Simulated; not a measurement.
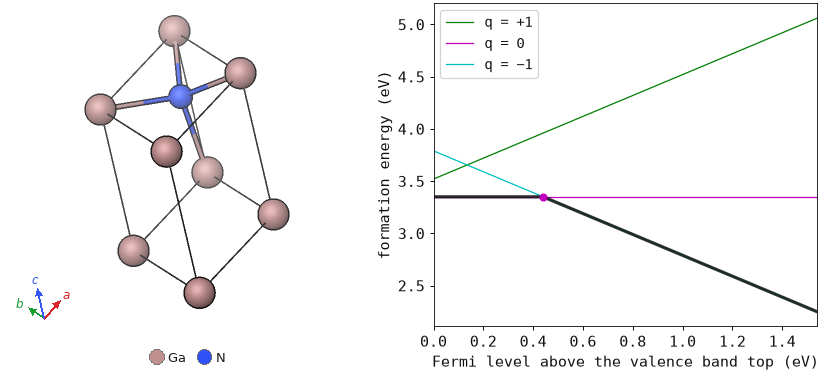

The picture above shows the formation energy of each charge state against the Fermi level for substitution (removed N, added C) in GaN. The thick line follows the lowest charge state; the axis spans the host's computed gap. The cell is drawn beside the plot.

Starting cell:
```xyz
2
Lattice="0.0000 2.2742 2.2742 2.2742 0.0000 2.2742 2.2742 2.2742 0.0000" Properties=species:S:1:pos:R:3 pbc="T T T"
Ga    0.0000    0.0000    0.0000
N     3.4113    3.4113    3.4113
```

Calculation: charge states of a point defect in a periodic supercell, each relaxed, energies over the elements' standard states with the Fermi level at the host's valence band top, point-charge and potential alignment terms added, no band filling term, levels over that top; plane waves with PAW datasets; energies extrapolated to zero smearing. Level: PBE, allowed.

| setting | value |
| --- | --- |
| host atoms in supercell | 32 |
| wave cutoff | 420 eV |
| k mesh | 3×3×3 |
| occupations | Gaussian |
| smearing width | 0.01 eV |
| k shift | (0, 0, 0) (mesh steps) |
| start displacement | 0 Å |
| defect kind | substitution |
| removed element | N |
| added element | C |
| defect place | (0.75, 0.75, 0.75) (fraction of the host cell vector) |
| host gap | 1.541 eV |
| static dielectric xx yy zz | (11, 11, 11) |

### At which Fermi levels does the stable charge change?

The stable charge changes at 0.44 eV (0/−1) above the valence band top.

### Which charge is stable in p-type, intrinsic and n-type conditions?

The lowest state is 0 at the valence band top, −1 at mid-gap and −1 at the conduction band bottom, 1.54 eV higher.

Keep in mind: charged cell in a neutralising background; coarse k mesh; fractional moment from partly filled bands; narrow smearing for a metal; no spin polarisation, a magnetic state may lie lower; odd k mesh can miss points on the zone edge; potential alignment in doubt; small supercell; symmetry that the supercell leaves at the site kept.

Wall times with 32 atoms in the input: PBE single point, 13 s on 4 threads of Arm Neoverse V1; PBE relaxation (3 runs), 17 to 35 s each on 4 threads of Intel Xeon Platinum 8581C (Emerald Rapids). Launch command: `dft run input.yaml --threads 4 --pin off --max-ram 8192MiB --backend cpu --events-out ev --progress --plain --runs-dir out`. The times give a sense of scale, and aren't a controlled comparison. The machines were shared, and the program was a development build.
